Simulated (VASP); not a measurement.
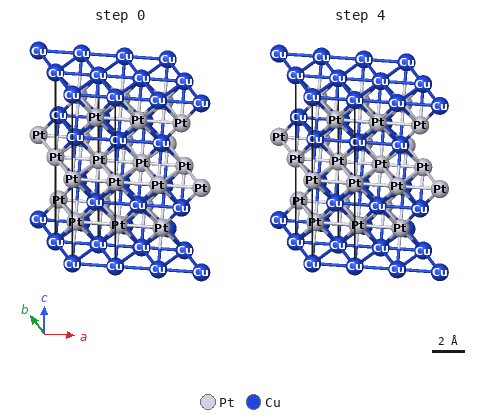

The structure of solid CuPt (set up in R-3m) before (left) and after (right) a relaxation, at one scale.

Style: ball-and-stick. Shown: the conventional cell (3 times the calculation's cell), repeated 3 × 2 × 1 with one cell outlined, from a free direction. Lengths and directions refer to the drawn axes.

The run lets cell and atoms move.

Computed with Kohn-Sham DFT of a periodic cell, LDA, VASP PAW LDA potentials, minimal (VASP 6.6.1).

Input
```python
from ase.calculators.vasp import Vasp
from ase.filters import UnitCellFilter
from ase.io import read
from ase.optimize import BFGS

atoms = read('CuPt.xyz')
calc = Vasp(
    directory='calc',
    xc='lda',
    pp='LDA',
    setups='minimal',
    prec='Accurate',
    encut=580,
    ediff=1e-06,
    ismear=1,
    sigma=0.1,
    lreal=False,
    lasph=True,
    nelm=100,
    algo='VeryFast',
    isif=2,
    lwave=False,
    lcharg=False,
    kpts=[11, 11, 11],
    gamma=True,
)
atoms.calc = calc
opt = BFGS(UnitCellFilter(atoms), trajectory='relax.traj')
converged = opt.run(fmax=0.02, steps=40)
print('converged:', converged)

print('energy (eV):', atoms.get_potential_energy())
print('free energy (eV):', atoms.get_potential_energy(force_consistent=True))
print('forces (eV/A):')
print(atoms.get_forces())
print('stress (eV/A^3, Voigt):', atoms.get_stress())
print('Fermi level (eV):', calc.get_fermi_level())
print('cell (A, degrees):', atoms.cell.cellpar())
print('volume (A^3):', atoms.get_volume())
print('scaled positions:')
print(atoms.get_scaled_positions())
```

Launched with:
```bash
python run.py
```

Describe what moved and what it gained.

The run was cut off at its time limit before it had confirmed the relaxation, so the last structure need not be the relaxed one. The atoms keep their places relative to the cell (all moves are under 0.005 Å). The volume changes by −3.8 %, with a = b 2.725 → 2.692 Å (−1.2 %), c 12.733 → 12.540 Å (−1.5 %). Some distances before and after: Cu–Pt 2.642 → 2.605 Å, Cu–Cu 2.725 → 2.692 Å, Pt–Pt 2.725 → 2.692 Å. The space group stays R-3m (No. 166). After 4 geometry steps the energy has fallen by 15.0 meV per atom. All forces vanish by symmetry, so only the cell relaxes. The pressure goes from −8.74 to −0.07 GPa.

Run time: the LDA cell relaxation behind this (2 atoms in its input) was stopped at its time limit after 25 min of wall time on one MPI rank of Intel Xeon Platinum 8375C (Ice Lake). The host was shared with other jobs, which can slow a run.
